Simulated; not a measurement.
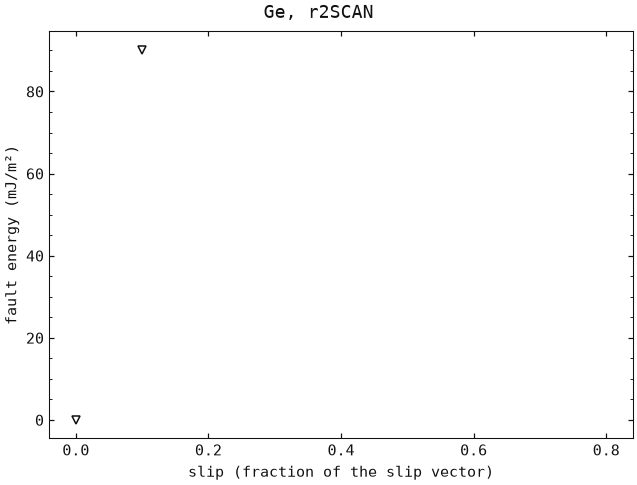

The plot gives the computed fault energy against slip for Ge, space group Fd-3m (No. 227).

The given structure:
```
CELL_PARAMETERS angstrom
2.83750 -2.83750 0.00000
2.83750 0.00000 -2.83750
5.67501 5.67501 5.67501
ATOMIC_POSITIONS crystal
Ge 0.66667 0.66667 0.54163
Ge 0.00000 0.00000 0.20830
Ge 0.33333 0.33333 0.87497
Ge 0.66667 0.66667 0.79163
Ge 0.00000 0.00000 0.45830
Ge 0.33333 0.33333 0.12497
```

Computed with an electronic-structure code: rigid slide of a crystal across a plane by tilting cell vector c, one fault a cell, unrelaxed, by plane-wave density functional theory with PAW datasets, free energies less that of the undisturbed cell; scalar-relativistic. Level: r2SCAN, no spin polarisation.

- wave cutoff: 500 eV
- k mesh: 10×10×4
- occupations: Gaussian
- smearing width: 0.03 eV
- k shift: (0, 0, 0) (mesh steps)
- start: relaxed
- height of the cut: 0 (fraction of cell vector c)
- slip vector: (1, 0) (multiples of cell vectors a and b)

The points at slip 0.6 and 0.8 follow from computed ones by symmetry.

The points at slip 0.2, 0.4, 0.6 and 0.8 are left out of the plot. What values does the calculation give there?

```tsv
slip (fraction of the slip vector)	fault energy (mJ/m²)
0.2	369.4
0.4	1264.6
0.6	1264.6
0.8	369.4
```

Keep in mind: gap closes along the scan on a mesh chosen for the insulator; narrow smearing for a metal.

Time and hardware: 4 of the runs behind this (r2SCAN single point; inputs of 6 atoms) took 26 s to 2.1 min of wall time each, on 2 threads of Arm Neoverse V1. Launch command: `dft run input.yaml --threads 2 --pin off --max-ram 5120MiB --backend cpu --events-out ev --progress --plain --runs-dir out`. The hosts were shared with other jobs. The program was a development build.
